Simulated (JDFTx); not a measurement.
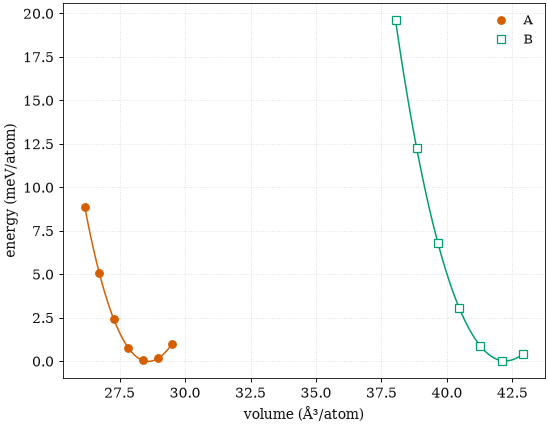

The figure compares two calculations of the energy against volume, each curve from its own zero. The first is for CsBr, space group Pm-3m (No. 221).

The cell holds 2 atoms.

Computed with JDFTx 1.7.0 (patched build): plane-wave DFT, no spin polarisation; energies at scaled volumes of the given cell, shape and fractions fixed, counted from the fit's minimum, third-order Birch-Murnaghan fit. Level: PBE.

```
       setting                           value
        k mesh                           6×6×6
   occupations                     Fermi–Dirac
smearing width                         0.05 eV
    potentials  PseudoDojo SR PBE 0.5 standard
   wave cutoff                        680.3 eV
density cutoff                         5442 eV
```

In the second, Br is replaced by H on all its sites, which gives CsH in the same structure. The second calculation uses wave cutoff 979.61 eV and k mesh 7×7×7.

> Which of A and B is the second calculation, and what did the change do?

A. The equilibrium volume falls from 42.23 to 28.59 Å³/atom (−32 %) and the bulk modulus falls from 12.2 to 11.8 GPa (−3.3 %).

For CsH, limits of the calculation: empty levels loose; forces may be off by hundredths of eV/Å.

V0 and the bulk modulus come from third-order Birch–Murnaghan fits.
